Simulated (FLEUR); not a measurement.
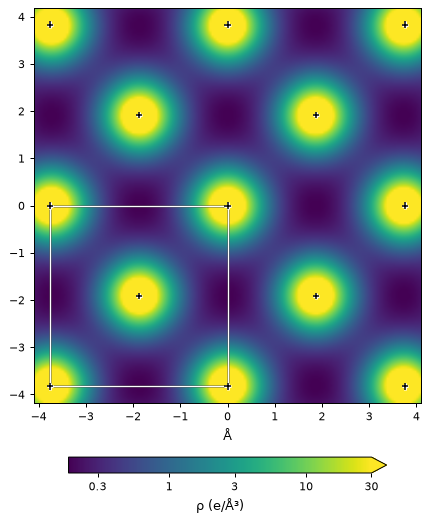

The total electron density on a plane through atoms (crosses mark nuclei in the plane).

Level of theory: Kohn-Sham DFT of a periodic cell, PBEsol, all-electron (FLEUR MaX-R8.1 (later development tree)).

Candidates:
A. Cr, a = 2.29 Å, b = 4.93 Å, c = 4.06 Å, α = 90.00°, β = 90.00°, γ = 90.00°. Space group Cmcm; a cell that goes back to a database of computed crystals (as listed there, or changed since), not necessarily the ambient phase; spin-polarised.
B. Co, a = 2.49 Å, b = 2.49 Å, c = 4.06 Å, α = 90.00°, β = 90.00°, γ = 120.00°. Space group P-3m1; a cell that goes back to a database of computed crystals (as listed there, or changed since), not necessarily the ambient phase; spin-polarised.
C. Ir, a = 2.71 Å, b = 2.71 Å, c = 3.75 Å, α = 90.00°, β = 90.00°, γ = 90.00°. Space group I4/mmm; changed on purpose from its base cell (strain component 3 = -0.02).

### Which candidate gave the map?

Candidate C: Ir on the (11̄0) plane of the conventional cell, which holds Ir. Ir–Ir (2.68 Å): ρ is about 0.48 e/Å³ halfway.

Wall time of the runs: PBEsol single point, 36 s; PBEsol band structure (2 runs, 2 atoms), 1.8 to 7.4 min each. They ran on one thread of Arm Neoverse V1 or Arm Neoverse V2. The times give a sense of scale, and aren't a controlled comparison. The hosts were shared with other jobs, which can slow a run.
